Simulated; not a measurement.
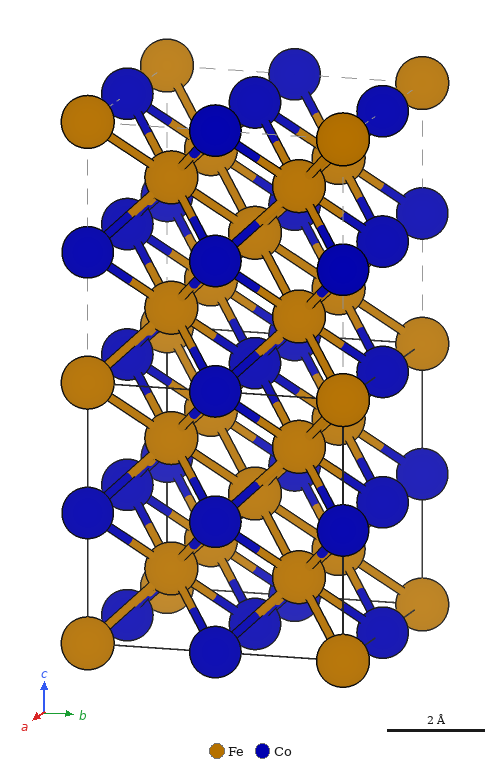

We look at a ball-and-stick model of the crystal slightly off an axis. One conventional unit cell is drawn solid; the view covers 1×1×2 cells. Cell: a = 5.542 Å, b = 5.542 Å, c = 5.542 Å, α = 90.00°, β = 90.00°, γ = 90.00°.

- Its composition is Fe₅Co₃.
- The symmetry is that of Im-3m (No. 229), on a body-centred cubic lattice.
- Cell content 10 Fe, 6 Co; Z = 2.
- Co is linked to eight Fe in a cubic arrangement at about 2.4 Å. Fe takes two kinds of site: 2a with eight Fe in a cubic arrangement at about 2.4 Å; 8c with six Co and two Fe in a cubic arrangement (about 2.4 Å to Co, 2.4 Å to Fe). Some metal-metal contacts may not be counted.
- The bonds build a three-dimensional framework.

The initial geometry was a structure listed in the Materials Project. Earlier steps of the study may have refined or changed the cell and positions. It was run through an electronic-structure code as a DFT input.

At this level of theory the cell isn't at rest (compressed, at 19 GPa), so its distances can differ from those at equilibrium, the more so the softer the solid.

Cost: a run of the PBE single point behind this (8 atoms in its input) took 79 s of wall time on one thread of Intel Xeon Platinum 8488C (Sapphire Rapids), with a peak memory of 0.92 GiB. The host was shared, and the program was a development build.
